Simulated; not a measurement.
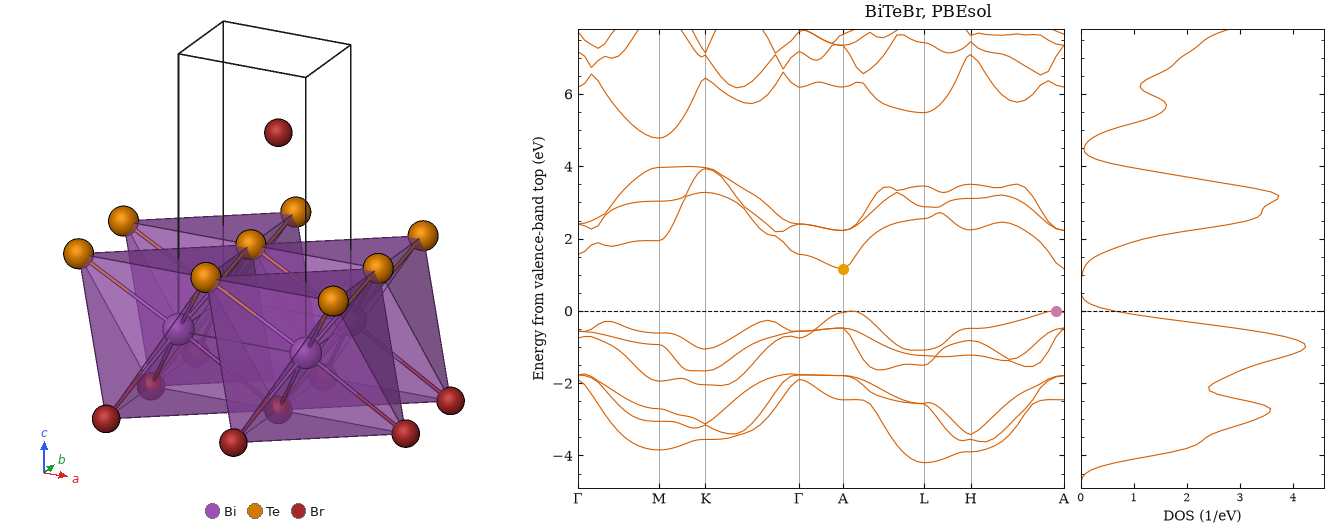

Write a caption that states what the plot shows.

Band structure and density of states of BiTeBr, space group P3m1, 3 atoms in the cell (a = 4.310 Å, c = 6.808 Å (hexagonal axes)), beside the structure. Computed with an electronic-structure code: PBEsol, all-electron LAPW, no spin polarisation, no spin-orbit coupling, 7×7×4 k mesh, Fermi-Dirac smearing of 0.05 eV. Energies are counted from the top of the valence band. The path runs straight from each named point to the next. The DOS curve is built from the levels of the k mesh with Gaussians 0.55 eV wide, which also blur the band edges; ripples of that width can come from the mesh.

The material is gapped. The gap along this path is 1.17 eV, from the valence-band top between H and A to the conduction-band bottom at A; the smallest direct gap, at A, is only slightly larger at 1.22 eV. At A the top valence band lies only 0.05 eV lower. The top valence band spans 1.1 eV and the lowest conduction band 2.1 eV. The direct gaps are 1.22 eV at A, 2.55 eV at M and 2.72 eV at H.

Spin-orbit coupling is left out, which matters for Bi, Te and Br. The cell is a database's computed one.

The PBEsol band structure behind this (3 atoms in its input) needed 23 s of wall time on 2 threads of Intel Xeon Platinum 8375C (Ice Lake), with a peak memory of 0.46 GiB. Launch command: `dft run input.yaml --threads 2 --pin off --max-ram 6144MiB --backend cpu --events-out ev --progress --plain --runs-dir out`. The host was shared with other jobs. The program was a development build.
